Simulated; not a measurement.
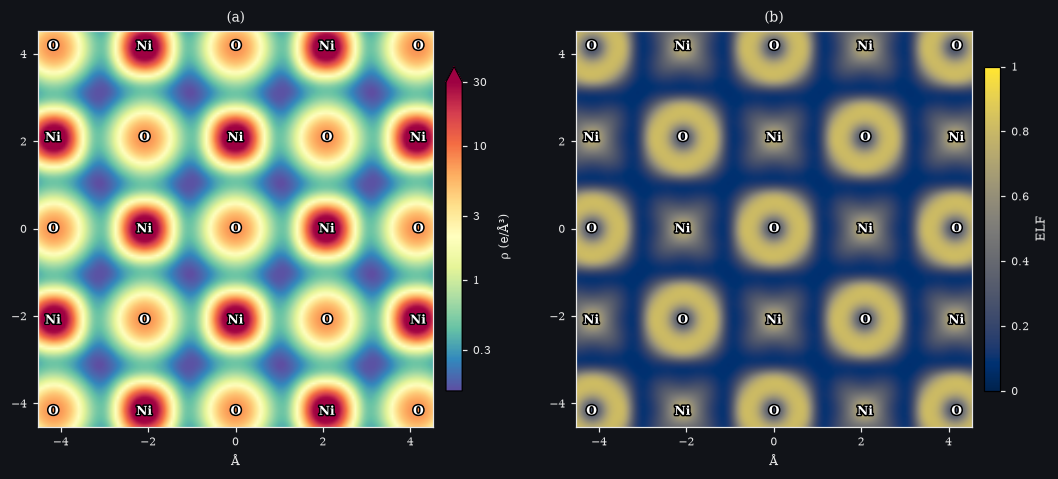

Figure. NiO. (a) valence electron density; (b) electron localisation function on the (100) plane of the conventional cell.

Space group Fm-3m; computed pressure about −2 GPa in this cell; computed without spin polarisation.

These are results of an electronic-structure code, DFT, PBE, PAW, plane waves, scalar-relativistic, not measurements.

The density is the valence pseudo-density of a PAW calculation; it isn't the true density close to the nuclei.

```xyz
8
Lattice="4.1786 0.0000 0.0000 0.0000 4.1786 0.0000 0.0000 0.0000 4.1786" Properties=species:S:1:pos:R:3 pbc="T T T"
O     2.0893    0.0000    0.0000
O     0.0000    2.0893    0.0000
O     0.0000    0.0000    2.0893
O     2.0893    2.0893    2.0893
Ni    0.0000    0.0000    0.0000
Ni    2.0893    2.0893    0.0000
Ni    2.0893    0.0000    2.0893
Ni    0.0000    2.0893    2.0893
```

Q: Read the bonding off the picture.

A:
- The plane passes through O and Ni nuclei.
- Ni–O (2.09 Å): ρ at the midpoint is about 0.46 e/Å³; the ELF peaks at about 0.80 in the valence shell of O, 0.6 Å from its nucleus, and is about 0.15 at the midpoint (no shared electron pair shows on this line).
- Between the atoms the lowest density in this plane is 0.15 e/Å³.
- The features right at Ni lie inside the PAW spheres, where the map follows smoothed inner orbitals and isn't to be read closely.

Q: Does the calculation make it a metal, or give it a gap?

A: It has no gap at the Fermi level in this calculation; for some compounds with open d or f shells that is a failure of the functional, or of the magnetic order tried, and not a property.

The run behind this (2 atoms in its input) needed 1.2 s of wall time on 2 threads of Arm Neoverse V1, with a peak memory of 0.27 GiB. The command was `dft run input.yaml --threads 2 --pin off --max-ram 5120MiB --backend cpu --events-out ev --progress --plain --runs-dir out`. The host was shared, so the time is rough. The program was a development build.
